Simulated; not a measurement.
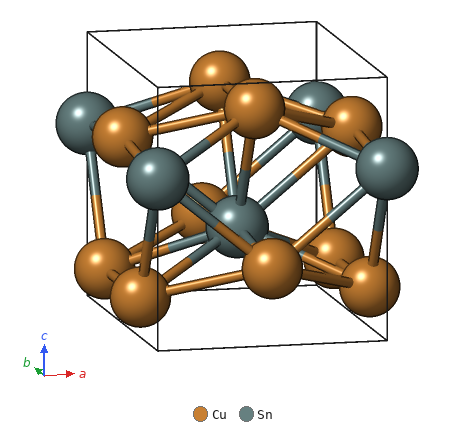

The crystal in a ball-and-stick representation, seen slightly off an axis. Atoms at the boundary of the conventional unit cell (the box) are drawn once for each face, edge or corner they touch. Cell: a = 4.31 Å, b = 5.54 Å, c = 4.90 Å, α = 90.00°, β = 90.00°, γ = 90.00°.

Origin of the cell: a structure as deposited in the Crystallography Open Database. Earlier steps of the study may have refined or changed the cell and positions. An electronic-structure calculation with the program was run on it.

Q: Summary of the structure:

A: Formula: Cu3Sn. Its lattice is primitive orthorhombic, its space group Pmmn (No. 59). It has 8 atoms to the cell (6 Cu, 2 Sn). Sn bonds to twelve Cu in a distorted anticuboctahedral arrangement at about 2.7 to 2.8 Å. Cu takes two kinds of site: 2b with six Cu and four Sn (about 2.6 Å to Cu, 2.8 Å to Sn); 4e with seven Cu and four Sn (about 2.6 to 2.8 Å to Cu, 2.7 to 2.8 Å to Sn). The bonds build a three-dimensional framework.

Setup: unnamed code, DFT PBE, scalar-relativistic, plane waves, PAW; 420 eV cutoff, k-point mesh 10×8×8, Gaussian smearing of 0.1 eV, no spin polarisation.

Q: Predict the gap.

A: No gap: in this calculation bands cross the Fermi level.

Q: What charge does Bader's analysis assign to each element?

A: Cu -0.08 e; Sn +0.25 e.

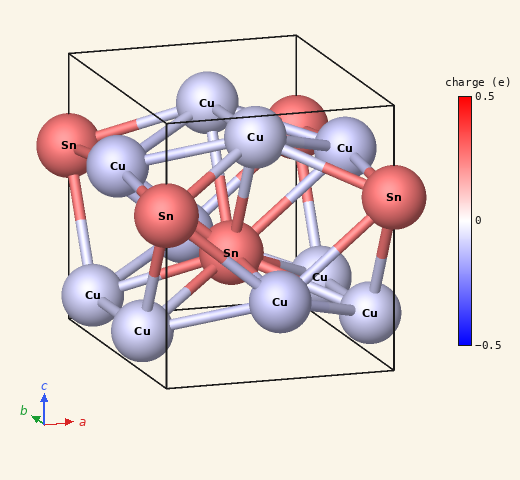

The atoms coloured by those charges. The run's cell of 8 atoms is drawn.

Q: Is this the optimised geometry for these settings?

A: Yes. All forces vanish to within 0.01 eV/Å. The pressure is 0.0 GPa, close to zero.

Run time: the PBE single point behind this (8 atoms in its input) took 2.9 min of wall time on one thread of Intel Xeon 6975P-C (Granite Rapids), with a peak memory of 1.8 GiB. Command: `dft run input.yaml --threads 1 --pin off --max-ram 2560MiB --backend cpu --events-out ev --progress --plain --runs-dir out`. The host was shared with other jobs. The program was a development build.
